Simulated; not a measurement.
System: Ti₂O, space group P-3m1 (No. 164).

The given structure:
```xyz
15
Lattice="-1.4757 -2.5560 4.8140 1.4757 -2.5560 0.0000 8.8543 5.1120 4.8140" Properties=species:S:1:pos:R:3 pbc="T T T"
Ti    2.0660   -2.2152    5.6270
Ti    2.0660   -2.2152    0.8130
Ti    3.5417    0.3408    5.6270
Ti    6.4932    0.3408    5.6270
Ti    7.9689    2.8968    5.6270
Ti    3.5417   -1.3632    3.0382
Ti    0.5903   -1.3632    3.0382
Ti    5.0174    1.1928    3.0382
Ti    5.0174    1.1928    7.8522
Ti    7.9689    1.1928    7.8522
O     2.0660   -0.5112    4.3326
O     0.5903   -3.0672    4.3326
O     5.0174   -0.5112    4.3326
O     6.4932    2.0448    4.3326
O     9.4446    2.0448    4.3326
```

Calculation: rigid slide of a crystal across a plane by tilting cell vector c, one fault a cell, unrelaxed, by plane-wave density functional theory with PAW datasets, free energies less that of the undisturbed cell; scalar-relativistic. Level: r2SCAN, no spin polarisation.

- wave cutoff: 500 eV
- k mesh: 9×16×4
- occupations: Gaussian
- smearing width: 0.15 eV
- k shift: (0, 0, 0) (mesh steps)
- start: relaxed
- height of the cut: 0 (fraction of cell vector c)
- slip vector: (0, 1) (multiples of cell vectors a and b)

The points at slip 0.6 and 0.8 follow from computed ones by symmetry.

Predict the fault energy and shear traction against slip. The slip takes the values 0.0, 0.1, 0.2, 0.4, 0.6, 0.8.

The highest fault energy among the points, a lower bound to the barrier to rigid slip along this vector, is 2450 mJ/m² at slip 0.4; no local minimum, hence no metastable fault, shows among the points. The shear traction goes from −0.01 GPa at slip 0.0 to −25.71 GPa at 0.8, not monotonically, with a high of 25.71 GPa at 0.2.

| slip (fraction of the slip vector) | fault energy (mJ/m²) | shear traction (GPa) |
| --- | --- | --- |
| 0.0 | 0.0 | −0.01 |
| 0.1 | 221.7 | 14.75 |
| 0.2 | 833.8 | 25.71 |
| 0.4 | 2445.2 | 22.27 |
| 0.6 | 2445.2 | −22.27 |
| 0.8 | 833.8 | −25.71 |

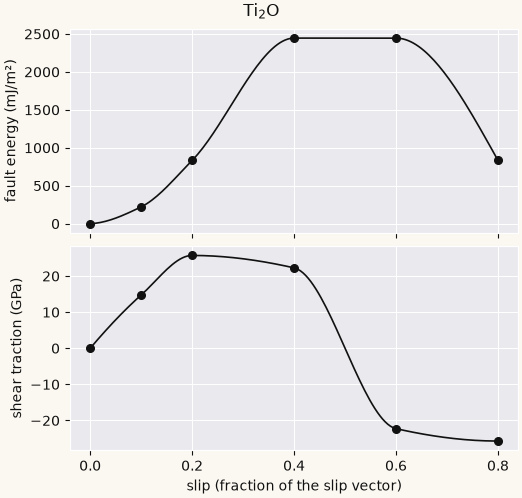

Keep in mind: no spin polarisation, a magnetic state may lie lower.

Time and hardware: 4 of the runs behind this (r2SCAN single point; inputs of 15 atoms) took 4.2 to 6.1 min of wall time each, on 2 threads of virtual AMD Turin (Zen 5). Launch command: `dft run input.yaml --threads 2 --pin off --max-ram 5120MiB --backend cpu --events-out ev --progress --plain --runs-dir out`. The hosts were shared, and the program was a development build.
